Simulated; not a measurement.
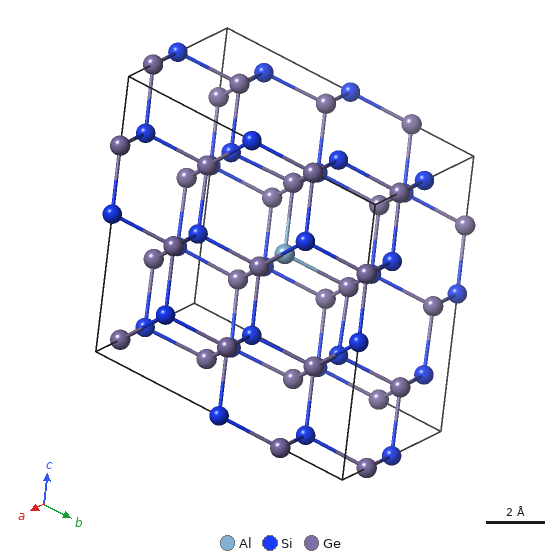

The figure gives a ball-and-stick picture of the atoms, viewed slightly off an axis. The supercell is drawn as a box. The host is SiGe, in a cell of 32 sites, and the cell carries a charge of +1.

**Describe the defect.**

Aluminium on a silicon site (a substitutional impurity). It is bonded to four Ge in a tetrahedral arrangement at about 2.5 Å.

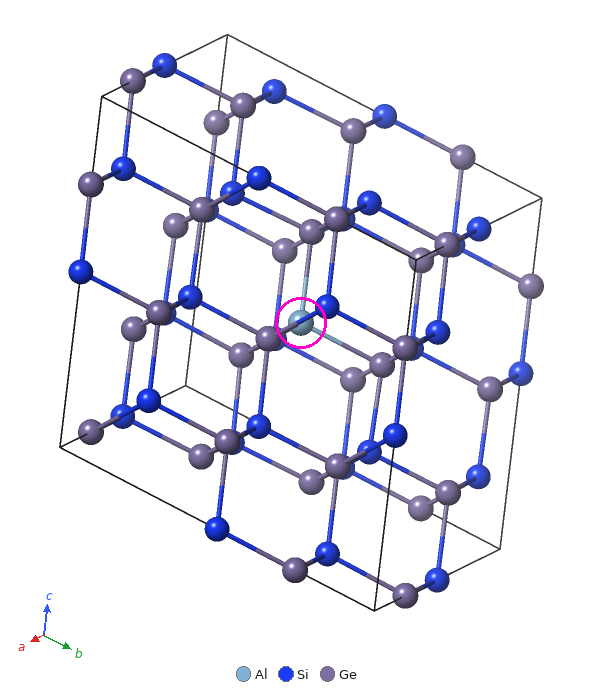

The same cell with a ring at the defect's site.

The atoms were relaxed in the host's cell with the program, DFT PBE, scalar-relativistic, plane waves, PAW.

Cost: the PBE relaxation behind this (32 atoms in its input) needed 42 s of wall time on 4 threads (processor not recorded). The program was a development build.
